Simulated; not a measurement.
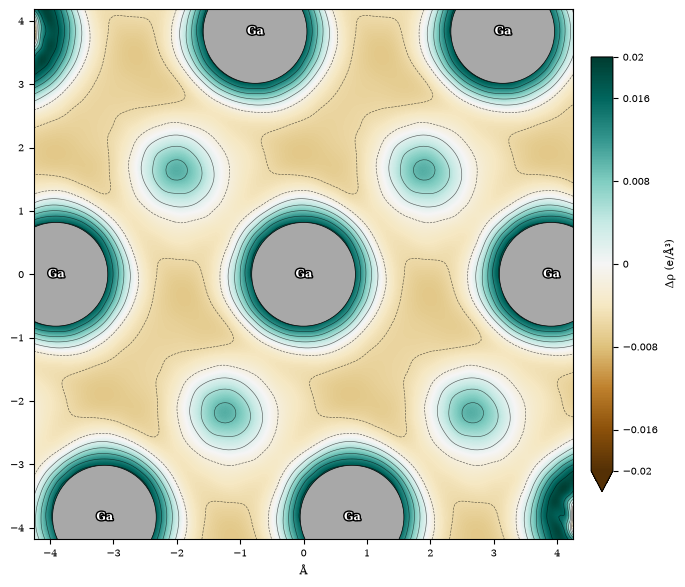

GaAs. Difference of the valence pseudo-densities of two functionals at the same geometry, on the (100) plane of the calculation cell: one of BLYP and RPBE less the other.

Space group Imm2; a cell that goes back to a database of computed crystals (as listed there, or changed since), not necessarily the ambient phase.

Both computed with an electronic-structure code (plane waves, PAW), on the same k-point mesh. Grey discs cover the atomic cores.

```xyz
2
Lattice="-2.4781 2.6317 1.4848 2.4781 -2.6317 1.4848 2.4781 2.6317 -1.4848" Properties=species:S:1:pos:R:3 pbc="T T T"
As    0.0000    0.0000    2.8284
Ga    0.0000    2.6317    0.3031
```

Q: Which was subtracted from which, and what does the map show?

A: It is BLYP less RPBE. Against RPBE, BLYP gives more density around Ga (+0.010 e/Å³ on average at 1.0 Å from the nucleus) and less density in the space between the atoms (−0.006 e/Å³ on average).

Wall times with 2 atoms in the input: BLYP band structure, 5.6 s; RPBE band structure, 6 s. They ran on 2 threads of Intel Xeon 6975P-C (Granite Rapids). Each time covers all that its run computed. The hosts were shared, so the times are rough. The program was a development build.
